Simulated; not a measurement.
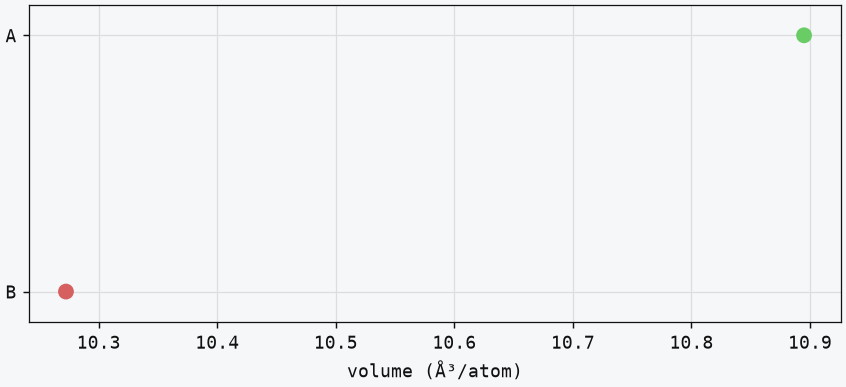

Plotted: volume by functional for YNi₂B₂C, space group I4/mmm (No. 139). The labels are replaced by letters. In alphabetical order the cases are: LDA; PBE.

The cell holds 6 atoms.

How it was computed, with an electronic-structure code: volume and cell lengths of one structure relaxed by several density functionals; plane waves with PAW datasets, Γ-centred k mesh. All runs: no spin polarisation.

occupations Gaussian; smearing width 0.1 eV.

The space group named is that of the starting cell.

**Which letter stands for which functional?**

A: PBE (10.9 Å³/atom); B: LDA (10.3 Å³/atom).

Keep in mind: no spin polarisation, a magnetic state may lie lower.

Of two of the runs behind this (inputs of 6 atoms), the shorter took 6 min of wall time and the longer 8.8 min, on one thread of AMD EPYC (Zen 3). The hosts were shared with other jobs. The program was a development build.
